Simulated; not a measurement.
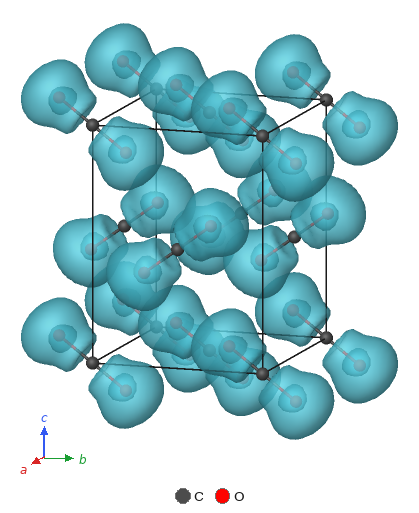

The picture shows: CO$_{2}$. Isosurface of the electron localisation function at 0.7 (cyan), seen slightly off an axis. Only the valence region is drawn (cores and ρ < 0.01 e/Å³ removed). Sticks mark near contacts.

Space group Cmce; a cell that goes back to a database of computed crystals (as listed there, or changed since), not necessarily the ambient phase; started from the database structure prototype, which need not be the ambient phase.

All numbers below come from an electronic-structure code, DFT, r2SCAN, plane waves, PAW.

In a PAW calculation such maps are meaningful between the atoms, not at the nuclei.

```yaml
crystal:
  lattice:
    - [5.28581, 0.00000, 0.00000]
    - [0.00000, 4.75975, 0.00000]
    - [0.00000, 0.00000, 6.42703]
  atoms:
    - { symbol: C, position: [0.00000, 0.00000, 0.00000] }
    - { symbol: C, position: [0.50000, 0.50000, 0.00000] }
    - { symbol: C, position: [0.00000, 0.50000, 0.50000] }
    - { symbol: C, position: [0.50000, 0.00000, 0.50000] }
    - { symbol: O, position: [0.00000, 0.19627, 0.89287] }
    - { symbol: O, position: [0.50000, 0.69627, 0.89287] }
    - { symbol: O, position: [0.00000, 0.80373, 0.10713] }
    - { symbol: O, position: [0.50000, 0.30373, 0.10713] }
    - { symbol: O, position: [0.00000, 0.30373, 0.39287] }
    - { symbol: O, position: [0.50000, 0.80373, 0.39287] }
    - { symbol: O, position: [0.00000, 0.69627, 0.60713] }
    - { symbol: O, position: [0.50000, 0.19627, 0.60713] }
```

Q: What do the ELF domains correspond to?

A: At this value the surface marks out eight regions on O in which the atom's valence shell and bonds are merged, counted in one cell of 12 atoms. Regions shared between cells count once. Along the contacts the grid gives the following. C–O (1.16 Å): the ELF peaks at about 0.80 between the atoms (inside overlapping PAW spheres, so only a guide) (a short, multiple covalent bond).

Q: Does the calculation give a band gap?

A: It is gapped, with a Kohn–Sham gap of 7.3 eV on the k-point mesh (the band edges may lie off the mesh, which would make the gap smaller).

The r2SCAN single point behind this (6 atoms in its input) took 3.4 s on 4 threads of Intel Xeon Platinum 8488C (Sapphire Rapids), with a peak memory of 0.63 GiB. The command was `dft run input.yaml --threads 4 --pin off --max-ram 4608MiB --backend cpu --events-out ev --progress --plain --runs-dir out`. The host was shared, so the time is rough. The program was a development build.
